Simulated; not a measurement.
Single-point calculation of CuRhO₂ (part 1 of 2)

System: CuRhO₂ (R-3m, 4 atoms in the cell).
Method: DFT PBE+U, scalar-relativistic, plane waves, PAW, Ueff = 4 eV on Cu d, spin-polarised.

The structure derives from an entry of the Crystallography Open Database. It belongs to a series of runs on one base structure; here: volume fm: 1.12 V/V0.

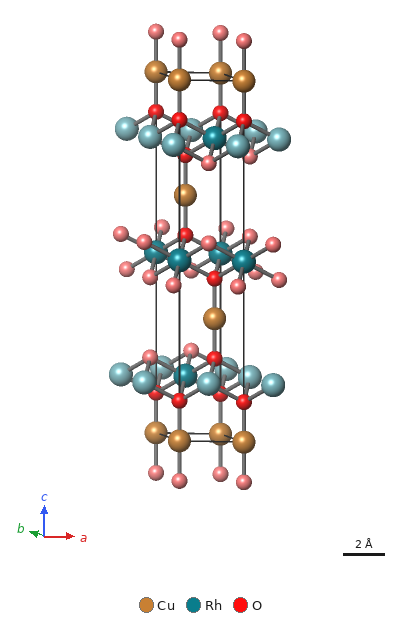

*The input geometry (ball-and-stick view of the cell 3 times as large as that of the calculation, set on its symmetry axes, seen slightly off an axis; neighbours outside the cell are drawn fainter). An atom can appear more than once, as a periodic image.*

### Summary

```tsv
quantity	value
outcome	converged
space group (tolerance 0.01 Å)	R-3m (166)
electrons treated	48
free energy	−14159.7351 eV
Fermi energy	10.647 eV
gap on the k-point mesh	0.54 eV
net moment of the cell	0.00 μB
integrated absolute moment	0.00 μB
pressure	−10.27 GPa
largest force (length of the vector)	0.397 eV/Å
hardware	1 thread of AMD EPYC (Zen 3), 24 GiB of memory available, shared host
wall time	58 s
peak memory	0.91 GiB
```

### Remarks

The electronic state found may not be the lowest one. Warnings of the run: some starting moments were not kept. The cell is under a tension of 10.3 GPa at this level, so it is not at its equilibrium volume.

### Input file
```yaml
crystal:
  lattice:
    - [1.5966923598, 0.9218507637, 5.9419475455]
    - [-1.5966923598, 0.9218507637, 5.9419475455]
    - [0.0, -1.8437015275, 5.9419475455]
  atoms:
    - { symbol: Cu, position: [0.0, 0.0, 0.0], spin: 2.5 }
    - { symbol: Rh, position: [0.5, 0.5, 0.5], spin: 2.5 }
    - { symbol: O, position: [0.111, 0.111, 0.111] }
    - { symbol: O, position: [0.889, 0.889, 0.889] }
basis:
  ecutwfc: 420
kpoints:
  mp_grid: { grid: [12, 12, 12] }
hamiltonian:
  xc: pbe
  hubbard: { sites: [{ species: Cu, l: d, u_eff: 4.0 }] }
scf:
  occupations: { method: gaussian, width: 0.02 }
output:
  forces: true
  stress: true
  eigenvalues: true
  populations: true
  write_density: true
  write_potential: true
  elf: true
  volumetric_format: npy
magnetization:
  spin_polarized: true
```

Command:
```bash
dft run input.yaml --threads 1 --pin off --max-ram 2560MiB --backend cpu --events-out ev --progress --plain --runs-dir out
```

### What the program printed
```
Warning: where an SCF of this run starts from atoms to list the orders of its open shells, Cu (site 0, from 0) starts with 1.00 μB on its 4s shell, in the place of the 2.50 μB that the deck gives it: its open shells can hold no more by Hund's first rule. To start from spheres of the given moment, type scf.initial_density.shell_occupations: []
basis.fft_grid_basis auto: the FFT boxes are laid along the combinations [[1, -1, 0], [0, 1, 0], [0, -1, 1]] of the cell's own vectors, 3.193, 6.221 and 3.193 Å long. The dense box has 24×45×24 points. Along the cell's own vectors, as sized, it would have 45×45×45, 3.52 times as many. Of the 12 symmetry operations that the crystal satisfies within crystal.symmetry.tolerance (time reversal apart; of a slab, those that keep its plane) the dense box along the cell's own vectors carries 12, and the one as laid loses 8 of those. basis.fft_grid_basis: typed keeps the cell's own vectors: state it where this run's energies or levels are differenced outside the engine with another run's, or held beside a run that keeps those vectors. Those combinations have planes normal to reciprocal vector 3, as the cell's own vectors have. Each planar average written beside output.write_density, output.write_potential has a row for each plane of the box: 24. The volumetric files lie along those combinations, not along the cell's own vectors: a cube or XSF file states them, and fields.json those of NumPy files.
Cu: projections on atomic orbitals take those of the free atom [Ne] 3s2 3p6 3d10 4s1, of charge +0.00 (hamiltonian.pseudopotentials.projection_atoms); the dataset's partial waves leave at most 2.0e-6 of an orbital's norm unspanned inside its sphere
Rh: projections on atomic orbitals take those of the free atom [Ar 3d10] 4s2 4p6 4d8 5s1, of charge +0.00 (hamiltonian.pseudopotentials.projection_atoms); the dataset's partial waves leave at most 8.9e-6 of an orbital's norm unspanned inside its sphere
O: projections on atomic orbitals take those of the free atom [He] 2s2 2p4, of charge +0.00 (hamiltonian.pseudopotentials.projection_atoms); the dataset's partial waves leave at most 1.9e-8 of an orbital's norm unspanned inside its sphere
Engine: dft, x86_64-unknown-linux-gnu
Pseudopotentials: kind: paw
Pseudopotential: Cu, paw, valence charge 19, recommended cutoff 420 eV (normal), Cu.paw
Pseudopotential: Rh, paw, valence charge 17, recommended cutoff 420 eV (normal), Rh.paw
Pseudopotential: O, paw, valence charge 6, recommended cutoff 420 eV (normal), O.paw
Functional definition: PBE
  parameter kappa = 0.804
  parameter beta = 0.06672455060314922
  exchange = pbe_x(kappa = kappa, mu = beta*pi^2/3)
  correlation = pbe_c(beta = beta)
Crystal: 4 atoms, lattice volume = 52.476 Å³
Basis set: ecut = 420 eV, 1033 PW (Γ), FFT grids on a1−a2, a2, −a2+a3, exchange–correlation on 48×90×48 points (8 copies of the dense FFT grid, shifted against one another)
Bands: 32, of which v1, the nominal top of the filled ones, is band 24 counted from 1 (23 counted from 0)
Symmetry: 12 space group operations
Space group: R-3m (ITA 166), of the structure as read, at distance tolerance 3.7e-5 Å
Magnetic group: BNS 166.97 (UNI 1327), of the structure as read, at distance tolerance 3.7e-5 Å
k-points: 189 of 1728
Non-local potential: Cu, projectors of the file, l = 0: 3, l = 1: 2, l = 2: 3, l = 3: 1
Non-local potential: Rh, projectors of the file, l = 0: 3, l = 1: 2, l = 2: 2, l = 3: 1
Non-local potential: O, projectors of the file, l = 0: 2, l = 1: 2, l = 2: 1
PAW form: soft (Blöchl's): semilocal exchange-correlation on the pseudo side does not see the compensation charge
PAW one-centre angular grid: Cu, 590 points (default); XC on 64 Gauss nodes
PAW one-centre angular grid: Rh, 590 points (default); XC on 64 Gauss nodes
PAW one-centre angular grid: O, 110 points (default); XC on 64 Gauss nodes
Initial density: superposition of atomic densities (chi_scale 0.1, normalization cell, long waves kept (reshape's long-wave potential 0.64 eV rms))
Starting moments: Σ|m| = 5 μB on 2 of 4 sites
Initial wavefunctions: pseudopotential atomic-orbital guess
Functional: x = pbe(κ = 0.804, μ = 0.2195149727645171), c = pbe(β = 0.06672455060314922)
SCF iter   1: F=—  HF=-14160.713019 eV  |F-HF|=—  |Δ(HF+E_count)|=         —  Δρ=2.21e-1 (↑1.57e-1 ↓2.21e-1)  dr2=3.88e1  dr2_m=1.37e1  M=1.849 μB ∫|m|=1.872 μB  β_m=0.30  ethr=3.10e-3  ⟨swp⟩=5.7  Hψ=46977  notcnv=0
preconditioner: auto → Kerker (q_TF=auto, 2.688 Å⁻¹)  [metal: Δε(μ)=0.003 eV  Ē_g=12.805 eV  σ=0.020 eV  W_gap=0.08  n_scr=22 (ndim 8)  ℏωp=29.0 eV  f_vac=0.022  D(μ)=2.05/eV (n_scr^D=16)]
spin=Collinear: Kerker preconditioning applied to the charge; magnetization (m = ρ↑ − ρ↓) channel mixes plain (no charge-response kernel on spin).
SCF iter   2: F=—  HF=-14158.814299 eV  |F-HF|=—  |Δ(HF+E_count)|=    1.90e0  Δρ=1.41e-1 (↑1.30e-1 ↓1.41e-1)  dr2=3.99e0  dr2_m=7.83e0  M=0.529 μB ∫|m|=0.837 μB  β_m=0.30  ethr=3.10e-3  ⟨swp⟩=2.3  Hψ=25156  notcnv=0  defer=1131
SCF iter   3: F=—  HF=-14159.093725 eV  |F-HF|=—  |Δ(HF+E_count)|=   2.79e-1  Δρ=1.05e-1 (↑9.73e-2 ↓1.05e-1)  dr2=1.80e0  dr2_m=4.46e0  M=0.221 μB ∫|m|=0.623 μB  β_m=0.30  ethr=3.10e-3  ⟨swp⟩=2.0  Hψ=16941  notcnv=0  defer=1175
SCF iter   4: F=—  HF=-14159.288623 eV  |F-HF|=—  |Δ(HF+E_count)|=   1.95e-1  Δρ=7.52e-2 (↑7.52e-2 ↓7.05e-2)  dr2=4.30e-1  dr2_m=2.46e0  M=0.052 μB ∫|m|=0.471 μB  β_m=0.30  ethr=3.10e-3  ⟨swp⟩=2.4  Hψ=16264  notcnv=0  defer=1175
SCF iter   5: F=—  HF=-14159.488205 eV  |F-HF|=—  |Δ(HF+E_count)|=   2.00e-1  Δρ=5.50e-2 (↑5.50e-2 ↓5.05e-2)  dr2=1.22e-1  dr2_m=1.32e0  M=0.003 μB ∫|m|=0.373 μB  β_m=0.30  ethr=8.97e-4  ⟨swp⟩=2.3  Hψ=17946  notcnv=0  defer=1200
SCF iter   6: F=—  HF=-14159.600563 eV  |F-HF|=—  |Δ(HF+E_count)|=   1.12e-1  Δρ=4.13e-2 (↑4.13e-2 ↓3.60e-2)  dr2=5.12e-2  dr2_m=7.03e-1  M=0.000 μB ∫|m|=0.297 μB  β_m=0.30  ethr=2.54e-4  ⟨swp⟩=2.2  Hψ=16120  notcnv=0  defer=1200
SCF iter   7: F=—  HF=-14159.653126 eV  |F-HF|=—  |Δ(HF+E_count)|=   5.26e-2  Δρ=2.87e-2 (↑2.79e-2 ↓2.87e-2)  dr2=2.56e-2  dr2_m=3.81e-1  M=0.000 μB ∫|m|=0.232 μB  β_m=0.30  ethr=1.07e-4  ⟨swp⟩=2.1  Hψ=17262  notcnv=0  defer=1206
Mixer restart at iter 7: flushing history
spin-set hold released at iteration 7 (site moments contracting): the magnetisation degrees of freedom join the quasi-Newton model from the next iteration; the mixer history was flushed
SCF iter   8: F=—  HF=-14159.689956 eV  |F-HF|=—  |Δ(HF+E_count)|=   3.68e-2  Δρ=2.14e-2 (↑2.03e-2 ↓2.14e-2)  dr2=1.28e-2  dr2_m=2.07e-1  M=0.000 μB ∫|m|=0.185 μB  β_m=0.65  ethr=5.32e-5  ⟨swp⟩=2.0  Hψ=14682  notcnv=0  defer=1206
SCF iter   9: F=—  HF=-14159.736318 eV  |F-HF|=—  |Δ(HF+E_count)|=   4.64e-2  Δρ=2.87e-3 (↑2.87e-3 ↓2.38e-3)  dr2=1.17e-2  dr2_m=8.76e-4  M=0.000 μB ∫|m|=0.035 μB  β_m=0.59  ethr=2.66e-5  ⟨swp⟩=2.0  Hψ=19613  notcnv=0  defer=1206
SCF iter  10: F=—  HF=-14159.735108 eV  |F-HF|=—  |Δ(HF+E_count)|=   1.21e-3  Δρ=1.30e-3 (↑1.30e-3 ↓9.36e-4)  dr2=1.80e-3  dr2_m=3.50e-4  M=0.000 μB ∫|m|=0.023 μB  β_m=0.70  ethr=2.44e-5  ⟨swp⟩=2.0  Hψ=16633  notcnv=0  defer=1206
SCF iter  11: F=—  HF=-14159.735430 eV  |F-HF|=—  |Δ(HF+E_count)|=   3.22e-4  Δρ=1.06e-3 (↑6.09e-4 ↓1.06e-3)  dr2=1.81e-3  dr2_m=7.24e-5  M=0.000 μB ∫|m|=0.011 μB  β_m=0.62  ethr=3.74e-6  ⟨swp⟩=2.0  Hψ=24625  notcnv=0  defer=1205
SCF iter  12: F=—  HF=-14159.735200 eV  |F-HF|=—  |Δ(HF+E_count)|=   2.30e-4  Δρ=4.71e-4 (↑4.71e-4 ↓3.59e-4)  dr2=5.28e-4  dr2_m=3.72e-6  M=0.000 μB ∫|m|=0.003 μB  β_m=0.81  ethr=3.74e-6  ⟨swp⟩=2.0  Hψ=16211  notcnv=0  defer=1205
SCF iter  13: F=—  HF=-14159.735131 eV  |F-HF|=—  |Δ(HF+E_count)|=   6.92e-5  Δρ=1.78e-4 (↑1.37e-4 ↓1.78e-4)  dr2=1.17e-4  dr2_m=1.29e-6  M=0.000 μB ∫|m|=0.001 μB  β_m=0.91  ethr=1.10e-6  ⟨swp⟩=1.4  Hψ=12218  notcnv=0  defer=1205
SCF iter  14: F=—  HF=-14159.735115 eV  |F-HF|=—  |Δ(HF+E_count)|=   1.62e-5  Δρ=1.65e-4 (↑1.65e-4 ↓1.02e-4)  dr2=4.15e-5  dr2_m=1.04e-6  M=0.000 μB ∫|m|=0.001 μB  β_m=0.95  ethr=2.44e-7  ⟨swp⟩=2.1  Hψ=14387  notcnv=0  defer=1205
SCF iter  15: F=—  HF=-14159.735111 eV  |F-HF|=—  |Δ(HF+E_count)|=   3.96e-6  Δρ=5.90e-5 (↑5.90e-5 ↓4.66e-5)  dr2=4.11e-6  dr2_m=1.64e-7  M=0.000 μB ∫|m|=0.000 μB  β_m=0.81  ethr=8.65e-8  ⟨swp⟩=1.5  Hψ=11675  notcnv=0  defer=1205
SCF iter  16: F=—  HF=-14159.735110 eV  |F-HF|=—  |Δ(HF+E_count)|=   1.28e-6  Δρ=1.79e-5 (↑9.24e-6 ↓1.79e-5)  dr2=1.28e-7  dr2_m=2.68e-8  M=0.000 μB ∫|m|=0.000 μB  β_m=0.91  ethr=8.57e-9  ⟨swp⟩=2.0  Hψ=18642  notcnv=0  defer=1205
iter 17 did not close the SCF: its close was put off for a magnetic moment that had not settled (scf_convergence_deferred on its scf_iter line)
SCF iter  17: F=-14159.735110 eV  HF=-14159.735110 eV  |F-HF|=6.18e-10  |Δ(HF+E_count)|=   1.53e-7  Δρ=3.20e-6 (↑1.40e-6 ↓3.20e-6)  dr2=4.05e-9  dr2_m=1.78e-9  M=0.000 μB ∫|m|=0.000 μB  β_m=0.95  ethr=2.08e-10  ⟨swp⟩=12.9  Hψ=77460  notcnv=0
iter 18 did not close the SCF: its close was put off for a magnetic moment that had not settled (scf_convergence_deferred on its scf_iter line)
SCF iter  18: F=-14159.735110 eV  HF=-14159.735110 eV  |F-HF|=3.60e-10  |Δ(HF+E_count)|=   2.76e-9  Δρ=5.48e-7 (↑5.30e-7 ↓5.48e-7)  dr2=2.97e-10  dr2_m=8.82e-11  M=0.000 μB ∫|m|=0.000 μB  β_m=0.98  ethr=8.43e-12  ⟨swp⟩=4.6  Hψ=57986  notcnv=0
SCF iter  19: F=-14159.735110 eV  HF=-14159.735110 eV  |F-HF|=4.18e-11  |Δ(HF+E_count)|=  4.35e-10  Δρ=1.50e-7 (↑1.28e-7 ↓1.50e-7)  dr2=3.82e-11  dr2_m=2.22e-12  M=0.000 μB ∫|m|=0.000 μB  ethr=1.00e-12  ⟨swp⟩=4.0  Hψ=53319  notcnv=0
SCF 1 converged in 19 iterations: F = -14159.735110 eV  dr2 = 3.82e-11
  greatest PAW one-centre occupation: 1.000 electrons in one spin orbital (limit 2), on the Cu atom at site 0 (counted from 0), in its partial waves of l = 0
```

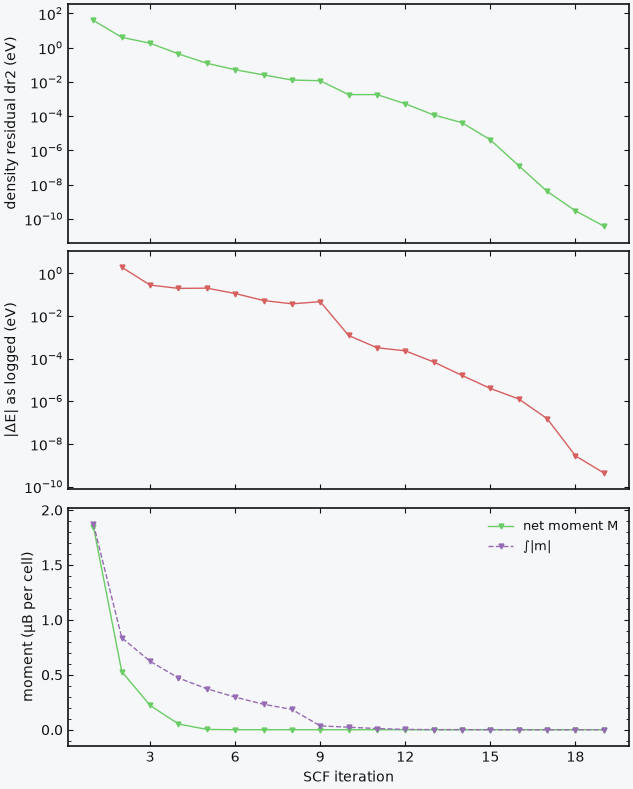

*Convergence of the self-consistent field: density residual dr2, size of the energy change and magnetic moment against the SCF iteration.*

The residual falls almost steadily, with no more than small rises. The net moment goes from 1.8 to 0.0 μB per cell, and ∫|m| falls to zero.
